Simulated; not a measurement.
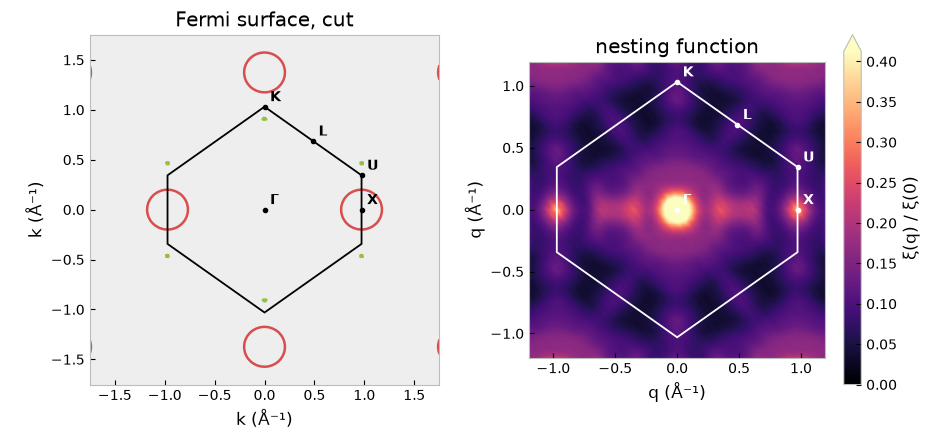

Ba (Fm-3m): a cut of the Fermi surface and the nesting function ξ(q) = Σ δ(ε_k) δ(ε_k+q) over all sheets (each δ a Gaussian as wide as the level changes between mesh points, at least 0.03 eV; heights depend on it), both in the plane through Γ, X and L.

The calculation used DFT PBE, spin-orbit coupling, plane waves, PAW; levels and slopes on a dense k mesh at the converged density. Non-magnetic. With an inversion centre and no moment every band is doubly degenerate; a pair is shown and named once. k mesh for the levels: 28×28×28. Cell and positions as given, without relaxation. The cell comes from a database of computed structures, not from a measurement.

Question: Where is the strongest nesting away from q = 0?

Answer: The highest maximum lies at X, at q = (0.00, −0.50, −0.50) in units of the primitive reciprocal vectors. It reaches 0.38 of the value at q = 0, against a mean of 0.10. A peak of ξ alone doesn't prove an instability there.

Necks and pockets thinner than about two mesh steps aren't resolved, so separate pockets may in truth be joined.

Time and hardware: the run behind this took 6.1 min of wall time on one thread of Arm Neoverse N1. The command was `dft run input.yaml --threads 1 --pin off --max-ram 3072MiB --backend cpu --events-out ev --progress --plain --runs-dir out`. The host was shared, and the program was a development build.
